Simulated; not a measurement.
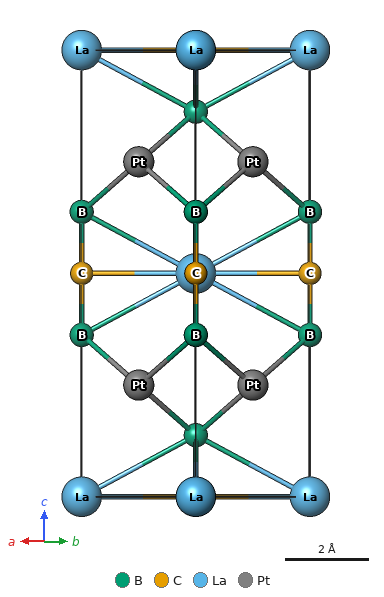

Ball-and-stick drawing of the structure, looking along [110]. The frame is the conventional unit cell; atoms at its boundary are shown with their periodic copies.

Size of the cell: a = 3.912 Å, b = 3.912 Å, c = 10.824 Å, α = 90.00°, β = 90.00°, γ = 90.00°.

Counted as bonded: B–C up to 1.86 Å, B–La up to 3.78 Å, B–Pt up to 2.86 Å, C–La up to 3.49 Å (cut-off distances).

The composition is LaB2Pt2C.

### What kind of lattice is this?

Body-centred tetragonal.

### Describe the environment of the B atoms.

Each B has four Pt, four La and one C (about 2.3 Å to Pt, 3.1 Å to La, 1.5 Å to C).

### How do the bonded atoms link up through the crystal?

The bonds build a three-dimensional framework.

The cell started as a structure based on an entry of the Materials Project, with elements exchanged, so it need not be a known form of the compound. Earlier steps of the study may have refined or changed the cell and positions. The program was used for an electronic-structure calculation on it.

Time and hardware: the PBE single point behind this (6 atoms in its input) took 0.96 s of wall time on 8 threads of Arm Neoverse V1, with a peak memory of 0.52 GiB. The host was shared, so the time is rough. The program was a development build.
